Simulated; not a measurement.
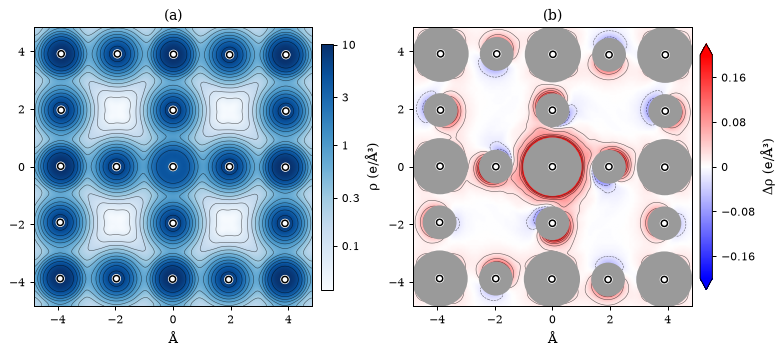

A point defect in Sr3Ti2O7, in a 48-site supercell (relaxed): (a) valence pseudo-density and (b) its difference from the perfect crystal, on a plane through the defect site (centre) and two of its neighbours; periodic copies of the defect may show near the edges. Circles mark nuclei; grey discs cover the cores in (b).

Host space group I4/mmm; k mesh 2×2×1, Gaussian smearing of 0.05 eV; spin-polarised. Periodic copies of the defect are only 7.8 Å apart, so its states may overlap. The defect started at one place with small seeded moments; other sites and spin states weren't tried.

The calculation used an electronic-structure code, DFT PBE, scalar-relativistic, plane waves, PAW.

Question: Which defect is it: Ta on a titanium site, interstitial H or a titanium vacancy?

Answer: Ta on a titanium site: the site holds an atom whose density differs from that of its host twins. Counted by group (filled d shells left out), the cell holds 1 valence electron more than the perfect one, and no moment. The electron count is odd, yet no moment remains: both spins share partly filled bands (by smearing, or filled at some k-points only), which isn't shown to be the ground state.

Run times: 4.9 min (neutral defect) and 19 s (perfect supercell), on 4 threads of Arm Neoverse N1, with other jobs on the host.
